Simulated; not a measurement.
# Calculations on NbP₂

## 1. Relaxation

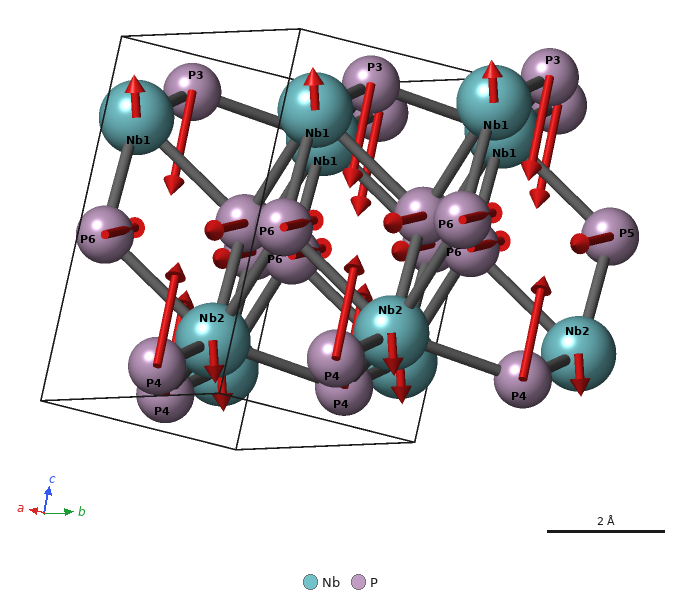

A relaxation of a crystal of NbP$_{2}$ (set up in C2/m). The starting structure is drawn; red arrows show the displacements (the part carried along by the change of the cell is left out), magnified 100 times.

Style: ball-and-stick. Shown: the conventional cell (2 times the calculation's cell), repeated 1 × 2 × 1 with one cell outlined, from a free direction. Lengths and directions refer to the drawn axes.

All numbers below come from an electronic-structure code, DFT PBEsol, scalar-relativistic, plane waves, PAW. Settings: plane-wave cutoff 420 eV; k-point mesh 12 × 12 × 6; occupations gaussian; smearing width 0.1 eV; no spin polarisation; cell and atoms relaxed; force threshold 0.005 eV/Å; at most 80 steps.

Describe the change and its energy.

The largest moves relative to the cell, 0.021 Å, are those of P3 and P4. P3 goes along −c. Largest moves by element: P 0.021 Å, Nb 0.007 Å. Cell: a 8.888 → 8.818 Å (−0.8 %), b 3.304 → 3.240 Å (−1.9 %), c 7.578 → 7.495 Å (−1.1 %), β 119.1° → 118.9°. Volume −3.6 %. Near-neighbour distances that change, for instance: Nb1–Nb1 3.304 → 3.240 Å, Nb1–P3 2.626 → 2.588 Å, Nb1–Nb2 2.992 → 2.955 Å, Nb1–P5 2.587 → 2.557 Å. The space group stays C2/m (No. 12). After 5 accepted moves (7 points after the start) the energy has fallen by 12.0 meV per atom. The largest force component goes from 0.32 to 0.001 eV/Å. Pressure: −5.49 GPa at the start and −0.01 GPa at the end. The line search rejected the trial step at point 1 of the run, counted from 0. The SCF was repeated once at an unchanged geometry on a basis and grid sized afresh for the cell, which shifted the energy by 0.1 meV per atom at most. Cost: 2.6 min on 1 thread of Intel(R) Xeon(R) 6975P-C (Granite Rapids), on a shared host, peak memory 0.82 GiB.

## 2. Relaxation

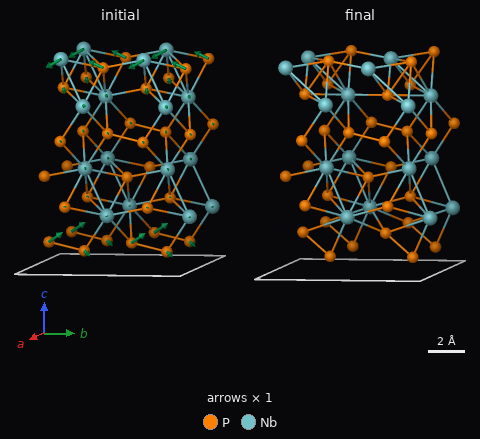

The structure of a slab of composition NbP₂ (cut from the C2/m phase) before (left) and after (right) a relaxation, at one scale. The green arrows give the displacements, at their true length.

Style: ball-and-stick. Shown: the 2 × 2 repeat of the cell, outlined in the plane, without the vacuum, slightly off an axis.

Case: (0 0 1) slab, atoms relaxed. The slab is the (0 0 1) face of NbP2.

Computed with an electronic-structure code, DFT PBEsol, scalar-relativistic, plane waves, PAW. Set-up: plane-wave cutoff 420 eV; k-point mesh 11 × 8 × 1; occupations gaussian; smearing width 0.1 eV; no spin polarisation; dipole correction; atoms relaxed in a fixed cell; force threshold 0.02 eV/Å; at most 60 steps.

Question: Summarise the run.

Answer: The largest move relative to the layer's centre is that of a Nb atom, 1.11 Å at 59° to the normal (−c side). Largest moves by element: Nb 1.11 Å, P 1.07 Å. The lattice vectors keep their values. Among the contacts that change: Nb–Nb 4.338 → 3.193 Å, P–P 2.869 → 3.930 Å, Nb–P 4.009 → 2.949 Å, P–P 3.380 → 2.631 Å. Among the angles between lasting bonds that change: Nb–Nb–P 102.9° → 147.8°, P–Nb–P 67.0° → 106.1°, Nb–P–Nb 113.0° → 74.6°. Over 12 geometry steps the energy falls by 1.347 eV per cell of the calculation. The largest force component goes from 1.4 to 0.013 eV/Å. The run took 12 min on 1 thread of Intel(R) Xeon(R) 6975P-C (Granite Rapids), with other jobs on the host, peak memory 1.1 GiB.

## 3. A change

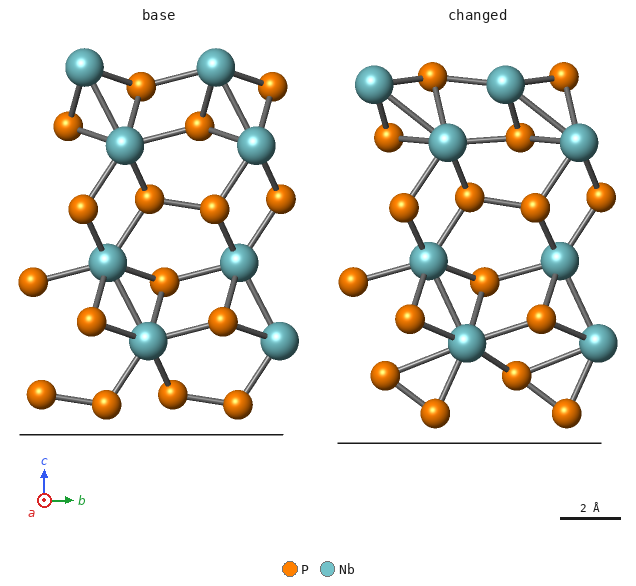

Left: a (0 0 1) slab of NbP2 as cut from the relaxed bulk. Right: the same structure after one change, at the same scale. The picture is a ball-and-stick view of the 2 × 2 repeat of the cell, outlined in the plane, without the vacuum, seen along the a axis.

Level of theory: DFT PBEsol, scalar-relativistic, plane waves, PAW. Set-up: plane-wave cutoff 420 eV; occupations gaussian; smearing width 0.1 eV; no spin polarisation. The k-mesh is chosen for each cell (11×8×6, 11×8×1).

The atoms of the slab are relaxed at the bulk's in-plane cell.

Question: What does the change do?

Answer: The surface energy (mean of the two faces) falls from 2.72 to 1.96 J/m². The top spacing, between the Nb and P planes, goes from 0.65 to -0.26 Å (−140.4 %), the bottom one (P to P) from 0.34 to 1.27 Å (+272.8 %). The lattice vectors keep their values. A Nb atom moves most relative to the layer's centre: 1.11 Å at 59° to the normal (−c side). Largest moves by element: Nb 1.11 Å, P 1.07 Å. Near-neighbour distances before and after: Nb–P 4.009 → 2.949 Å, Nb–Nb 2.955 → 3.050 to 3.142 Å, Nb–P 2.614 → 2.453 to 2.786 Å, Nb–P 2.584 → 2.445 to 2.635 Å.
